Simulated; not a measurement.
**Two runs on ZrSe$_{3}$**

System: ZrSe$_{3}$ (P2₁/m, 8 atoms in the cell).
Method of the first run: DFT, r2SCAN, plane waves, PAW, Ueff = 4 eV on Zr d, no spin polarisation.

The structure derives from an entry of the Crystallography Open Database. Text and figures count atoms from 1; the logs count them from 0 in places.

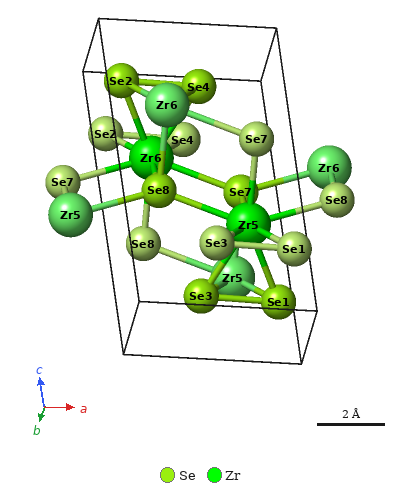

Fig. 1: The structure as given in the input (ball-and-stick view of the cell of the calculation, seen at an oblique angle; neighbours outside the cell are drawn fainter; atoms are numbered from 1 in the order of the input).

## The input, the first run
```yaml
crystal:
  lattice:
    - [5.41443, 0.0, 0.0]
    - [0.0, 3.773087, 0.0]
    - [-1.23448, 0.0, 9.376821]
  atoms:
    - { symbol: Se, position: [0.888, 0.75, 0.169] }
    - { symbol: Se, position: [0.112, 0.25, 0.831] }
    - { symbol: Se, position: [0.455, 0.75, 0.175] }
    - { symbol: Se, position: [0.545, 0.25, 0.825] }
    - { symbol: Zr, position: [0.715, 0.25, 0.343] }
    - { symbol: Zr, position: [0.285, 0.75, 0.657] }
    - { symbol: Se, position: [0.764, 0.75, 0.553] }
    - { symbol: Se, position: [0.236, 0.25, 0.447] }
  symmetry: { tolerance: 0.0003 }
kpoints:
  mp_grid: { grid: [4, 5, 2], shift: [0, 0, 0] }
magnetization:
  spin_polarized: false
scf:
  occupations: { method: fermi_dirac, width: 0.0872 }
hamiltonian:
  pseudopotentials: { kind: paw }
  xc: r2scan
  hubbard: { sites: [{ species: Zr, l: d, u_eff: 4.0 }], double_counting: amf }
basis:
  ecutwfc: 500
output:
  forces: true
  stress: true
  eigenvalues: true
```

Launched with:
```bash
dft run input.yaml --threads 1 --pin off --max-ram 2560MiB --backend cpu --events-out ev --progress --plain --runs-dir out
```

Hardware: 1 thread of AMD EPYC (Zen 3), 64 GiB of memory available, shared host.

## Output, shortened to warnings, some set-up lines, iterations and results (the first run)
```
Basis set: ecut = 500 eV, 4829 PW (Γ), exchange–correlation on 160×120×288 points (64 copies of the dense FFT grid, shifted against one another)
Symmetry: 4 space group operations
k-points: 18 of 40
Initial density: superposition of atomic densities (chi_scale 0.1, normalization cell, long waves of neutral atoms under a Hubbard term (reshape's long-wave potential 0.64 eV rms, cloud 2.95 Å wide))
[...]
SCF iter   1: F=—  HF=-41274.983326 eV  |F-HF|=—  |Δ(HF+E_count)|=         —  Δρ=7.75e-2  dr2=5.72e1  dr2_τ=8.89e-1  ethr=3.10e-3  ⟨swp⟩=5.9  Hψ=4475  notcnv=0  defer=5
SCF iter   2: F=—  HF=-41279.611504 eV  |F-HF|=—  |Δ(HF+E_count)|=    4.63e0  Δρ=7.85e-2  dr2=5.55e1  dr2_τ=2.73e0  ethr=3.10e-3  ⟨swp⟩=6.3  Hψ=3609  notcnv=0  defer=38
SCF iter   3: F=—  HF=-41269.715801 eV  |F-HF|=—  |Δ(HF+E_count)|=    9.90e0  Δρ=3.00e-2  dr2=5.00e0  dr2_τ=9.15e-2  ethr=3.10e-3  ⟨swp⟩=5.2  Hψ=2844  notcnv=0  defer=77
SCF iter   4: F=—  HF=-41268.798432 eV  |F-HF|=—  |Δ(HF+E_count)|=   9.17e-1  Δρ=7.03e-3  dr2=1.07e-1  dr2_τ=1.60e-2  ethr=3.10e-3  ⟨swp⟩=3.2  Hψ=2235  notcnv=0  defer=72
SCF iter   5: F=—  HF=-41268.812667 eV  |F-HF|=—  |Δ(HF+E_count)|=   1.42e-2  Δρ=2.26e-3  dr2=4.58e-2  dr2_τ=1.20e-3  ethr=8.91e-5  ⟨swp⟩=2.9  Hψ=2317  notcnv=0  defer=67
SCF iter   6: F=—  HF=-41268.806665 eV  |F-HF|=—  |Δ(HF+E_count)|=   6.00e-3  Δρ=1.18e-3  dr2=7.06e-3  dr2_τ=2.22e-4  ethr=3.82e-5  ⟨swp⟩=2.1  Hψ=2043  notcnv=0  defer=61
SCF iter   7: F=—  HF=-41268.805581 eV  |F-HF|=—  |Δ(HF+E_count)|=   1.08e-3  Δρ=2.22e-4  dr2=1.90e-4  dr2_τ=7.98e-6  ethr=5.88e-6  ⟨swp⟩=2.1  Hψ=1569  notcnv=0  defer=61
SCF iter   8: F=—  HF=-41268.805626 eV  |F-HF|=—  |Δ(HF+E_count)|=   4.51e-5  Δρ=7.76e-5  dr2=4.93e-5  dr2_τ=4.95e-7  ethr=1.58e-7  ⟨swp⟩=2.0  Hψ=1603  notcnv=0  defer=61
SCF iter   9: F=—  HF=-41268.805714 eV  |F-HF|=—  |Δ(HF+E_count)|=   8.80e-5  Δρ=3.64e-5  dr2=9.03e-6  dr2_τ=2.28e-7  ethr=4.11e-8  ⟨swp⟩=2.0  Hψ=1548  notcnv=0  defer=61
SCF iter  10: F=—  HF=-41268.805713 eV  |F-HF|=—  |Δ(HF+E_count)|=   1.44e-6  Δρ=9.09e-6  dr2=2.82e-7  dr2_τ=1.39e-8  ethr=7.53e-9  ⟨swp⟩=2.4  Hψ=1962  notcnv=0  defer=61
SCF iter  11: F=-41268.805713 eV  HF=-41268.805713 eV  |F-HF|=3.81e-9  |Δ(HF+E_count)|=   2.82e-8  Δρ=3.15e-6  dr2=1.81e-8  dr2_τ=1.40e-9  ethr=8.33e-11  ⟨swp⟩=10.8  Hψ=5681  …
SCF 1 converged in 11 iterations: F = -41268.805713 eV  dr2 = 1.81e-8
SCF converged after 11 iterations
Free energy (F): -41268.805713 eV
Harris-Foulkes:  -41268.805713 eV  (|F-HF|=3.81e-9)
Internal energy: -41268.800499 eV  (E = F + TS)
E sigma→0 (E₀):  -41268.803106 eV
Entropy (-TS):   -0.005214 eV (-0.652 meV/atom)
Fermi energy:    9.479370 eV
--- Per-component energies (eV) ---
  E_band       = -2568.273448
  E_kinetic    = 1380.477293
  E_local      = -16482.128991  (includes V_loc(G=0)·N_el)
  E_nonlocal   = -3415.079184
  E_hartree    = 7936.756302
  E_xc         = -905.230035
  E_vxc        = -1061.145785  (∫ρ·V_xc dr)
  E_hubbard    = -0.214216  (on-site DFT+U / exact-exchange correction)
  E_vhub       = -0.428398  (the Hubbard potential's part of the band-sum identity)
  E_paw        = -17490.882549  (= ΣΔE_a)
  E_vpaw       = 1081.006139  (= ΣTr[D̂ρ^β])
  E_aug_tail   = -0.001230  (compensation charges beyond the density's cutoff)
  E_vtau       = 55.513484  (kinetic-family band-sum trace: ∫τ·v_τ [+ j·A + Jᵃ·Aᵃ] dr)
  E_ewald      = -12281.579784
  E_core_change = -10.918105  (= ΣΔE_core)
  E_smearing   = -0.005214  (= −TS)
  E_closure    = 0.000000  (closes the sum)
  Σ components = -41268.805713   (vs F -41268.805713, Δ=0.00e0)
DFT+U double counting: amf (around mean field; hamiltonian.hubbard.double_counting)
--- Forces (eV/Å), atoms counted from 1 ---
  atom   1  Se    -0.12397713     0.00000000    -0.11091107
  atom   2  Se     0.12397713    -0.00000000     0.11091107
  atom   3  Se     0.12771248     0.00000000    -0.09432124
  atom   4  Se    -0.12771248    -0.00000000     0.09432124
  atom   5  Zr    -0.02785618    -0.00000000     0.11269339
  atom   6  Zr     0.02785618     0.00000000    -0.11269339
  atom   7  Se    -0.08149689    -0.00000000     0.06262277
  atom   8  Se     0.08149689     0.00000000    -0.06262277
  max |Σ_I F_I| component: 2.78e-17 eV/Å
--- Stress (GPa, compression-positive) ---
        1.637214      -0.000000      -0.028072
       -0.000000       1.842975      -0.000000
       -0.028071      -0.000000       1.966136
  P = ⅓ Tr σ = 1.8154 GPa (18.154 kbar)
Occupation matrices written to [file]
```

The second run used a changed input.

## The two runs side by side

| quantity | the first run | the second run |
| --- | --- | --- |
| outcome | converged | converged |
| free energy per atom (eV) | −5158.6007 | −5158.5794 |
| energy per atom, smearing taken to zero (eV) | −5158.6004 | −5158.5791 |
| pressure (GPa) | 1.82 | 1.70 |
| largest force (eV/Å) | 0.166 | 0.140 |
| SCF iterations | 11 | 8 |
| irreducible k-points | 18 | 18 |
| plane waves at Γ | 4829 | 4829 |
| wall time (shared host) | 79 s | 36 s |

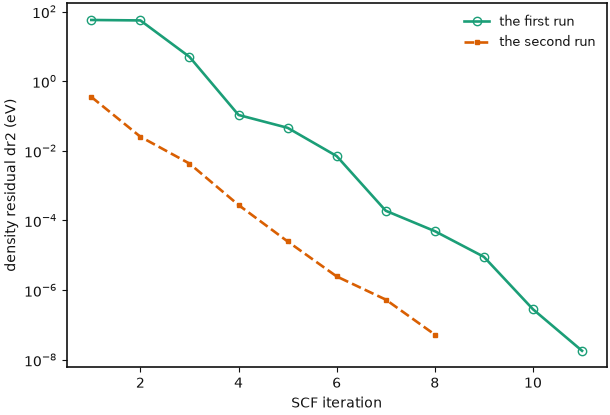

Fig. 2: Convergence of the two runs: density residual dr2 against the SCF iteration. The first run takes 11 iterations in all, and the second run takes 8.

What was changed in the input?

The change (lines with − go, lines with + come):
```diff
-  hubbard: { sites: [{ species: Zr, l: d, u_eff: 4.0 }], double_counting: amf }
```

The total energies belong to different models, so their difference says nothing on which is more stable or more accurate. The largest force goes from 0.166 to 0.140 eV/Å. The SCF takes 8 iterations against 11. On the same kind of shared host the second run took about 0.46 times as long. The two runs start from different initial densities, which also moves the count.

## Output, shortened to warnings, some set-up lines, iterations and results (the second run)
```
Basis set: ecut = 500 eV, 4829 PW (Γ), exchange–correlation on 160×120×288 points (64 copies of the dense FFT grid, shifted against one another)
Symmetry: 4 space group operations
k-points: 18 of 40
Initial density: superposition of atomic densities (neutral atoms: chi_scale 0, normalization atom), corrected by the library's trained network
[...]
SCF iter   1: F=—  HF=-41268.552564 eV  |F-HF|=—  |Δ(HF+E_count)|=         —  Δρ=9.51e-3  dr2=3.53e-1  dr2_τ=5.00e-2  ethr=1.77e-3  ⟨swp⟩=5.6  Hψ=4395  notcnv=0  defer=9
SCF iter   2: F=—  HF=-41268.626417 eV  |F-HF|=—  |Δ(HF+E_count)|=   7.39e-2  Δρ=3.82e-3  dr2=2.54e-2  dr2_τ=7.31e-3  ethr=2.94e-4  ⟨swp⟩=2.2  Hψ=1999  notcnv=0  defer=70
SCF iter   3: F=—  HF=-41268.632590 eV  |F-HF|=—  |Δ(HF+E_count)|=   6.17e-3  Δρ=1.85e-3  dr2=4.31e-3  dr2_τ=2.04e-4  ethr=2.12e-5  ⟨swp⟩=2.0  Hψ=2306  notcnv=0  defer=52
SCF iter   4: F=—  HF=-41268.634887 eV  |F-HF|=—  |Δ(HF+E_count)|=   2.30e-3  Δρ=4.64e-4  dr2=2.78e-4  dr2_τ=2.20e-5  ethr=3.59e-6  ⟨swp⟩=2.0  Hψ=1622  notcnv=0  defer=52
SCF iter   5: F=—  HF=-41268.635072 eV  |F-HF|=—  |Δ(HF+E_count)|=   1.85e-4  Δρ=1.13e-4  dr2=2.50e-5  dr2_τ=9.10e-7  ethr=2.32e-7  ⟨swp⟩=2.0  Hψ=2306  notcnv=0  defer=52
SCF iter   6: F=—  HF=-41268.635175 eV  |F-HF|=—  |Δ(HF+E_count)|=   1.02e-4  Δρ=3.65e-5  dr2=2.47e-6  dr2_τ=9.81e-8  ethr=2.09e-8  ⟨swp⟩=2.0  Hψ=2270  notcnv=0  defer=52
SCF iter   7: F=—  HF=-41268.635176 eV  |F-HF|=—  |Δ(HF+E_count)|=   1.89e-6  Δρ=1.19e-5  dr2=5.34e-7  dr2_τ=2.20e-8  ethr=2.06e-9  ⟨swp⟩=2.0  Hψ=2270  notcnv=0  defer=52
SCF iter   8: F=-41268.635176 eV  HF=-41268.635176 eV  |F-HF|=2.09e-8  |Δ(HF+E_count)|=   7.53e-8  Δρ=4.79e-6  dr2=5.28e-8  dr2_τ=1.83e-9  ethr=8.33e-11  ⟨swp⟩=8.0  Hψ=5427  …
SCF 1 converged in 8 iterations: F = -41268.635176 eV  dr2 = 5.28e-8
SCF converged after 8 iterations
Free energy (F): -41268.635176 eV
Harris-Foulkes:  -41268.635176 eV  (|F-HF|=2.09e-8)
Internal energy: -41268.630030 eV  (E = F + TS)
E sigma→0 (E₀):  -41268.632603 eV
Entropy (-TS):   -0.005147 eV (-0.643 meV/atom)
Fermi energy:    9.482851 eV
--- Per-component energies (eV) ---
  E_band       = -2568.758818
  E_kinetic    = 1380.087419
  E_local      = -16480.750432  (includes V_loc(G=0)·N_el)
  E_nonlocal   = -3415.367257
  E_hartree    = 7935.775008
  E_xc         = -905.167875
  E_vxc        = -1061.033232  (∫ρ·V_xc dr)
  E_paw        = -17490.707773  (= ΣΔE_a)
  E_vpaw       = 1081.257314  (= ΣTr[D̂ρ^β])
  E_aug_tail   = -0.001230  (compensation charges beyond the density's cutoff)
  E_vtau       = 55.496481  (kinetic-family band-sum trace: ∫τ·v_τ [+ j·A + Jᵃ·Aᵃ] dr)
  E_ewald      = -12281.579784
  E_core_change = -10.918105  (= ΣΔE_core)
  E_smearing   = -0.005147  (= −TS)
  E_closure    = 0.000000  (closes the sum)
  Σ components = -41268.635176   (vs F -41268.635176, Δ=0.00e0)
--- Forces (eV/Å), atoms counted from 1 ---
  atom   1  Se    -0.06790596     0.00000000    -0.09682823
  atom   2  Se     0.06790596    -0.00000000     0.09682823
  atom   3  Se     0.07466927     0.00000000    -0.08489389
  atom   4  Se    -0.07466927    -0.00000000     0.08489389
  atom   5  Zr    -0.04119864    -0.00000000     0.04809601
  atom   6  Zr     0.04119864     0.00000000    -0.04809601
  atom   7  Se    -0.08201552    -0.00000000     0.11290967
  atom   8  Se     0.08201552     0.00000000    -0.11290967
  max |Σ_I F_I| component: 1.39e-17 eV/Å
--- Stress (GPa, compression-positive) ---
        1.693140      -0.000000      -0.002031
       -0.000000       1.434263      -0.000000
       -0.002031      -0.000000       1.970974
  P = ⅓ Tr σ = 1.6995 GPa (16.995 kbar)
```
